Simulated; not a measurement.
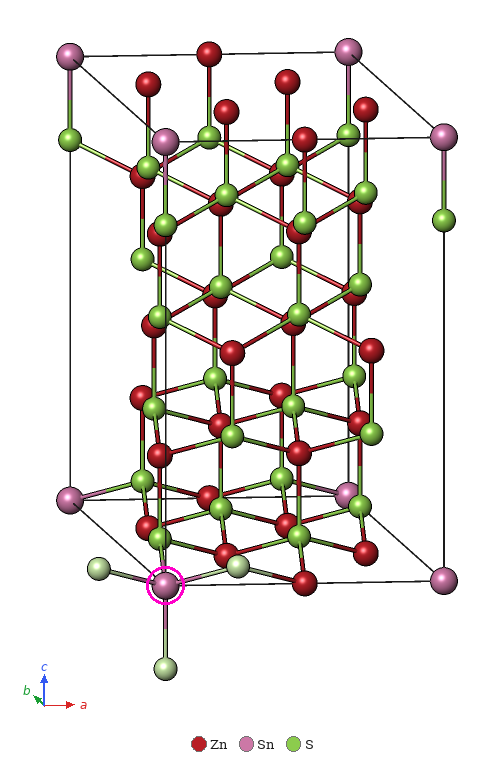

Crystal structure, ball-and-stick style, seen slightly off an axis. The cell (the run's own, in a reduced setting) is drawn as a box. The neighbours of the ringed atom that lie outside the box are added in fainter colours.

Sticks mark S–Sn up to 2.95 Å, S–Zn up to 2.95 Å (cut-off distances).

The composition is Zn23SnS24.

Which atoms are bonded to Zn?

Answer. Four S in a tetrahedral arrangement.

Describe the circled atom and its bonds.

Answer. It is the only tin atom in the cell, bonded to four S in a tetrahedral arrangement.

What is the topology of the bonding, in broad terms?

Answer. The bonds build a three-dimensional framework.

The initial geometry was a structure as deposited in the Crystallography Open Database, repeated into a supercell with a point defect put in. Earlier steps of the study, as a rule a relaxation of our own, may have changed the cell and positions, so they can lie some per cent off the listed ones. It was the input of a calculation with the program.

At this level of theory the run's own cell isn't at rest (compressed, at 4 GPa and force components up to 3.5 eV/Å), so its distances can differ from those at equilibrium, the more so the softer the solid.

Timing: a run of the calculation behind this (48 atoms in its input) took 2.6 min on 4 threads of Arm Neoverse V1, with a peak memory of 5 GiB. Launch command: `dft run input.yaml --threads 4 --pin off --max-ram 8192MiB --backend cpu --events-out ev --progress --plain --runs-dir out`. The host was shared, and the program was a development build.
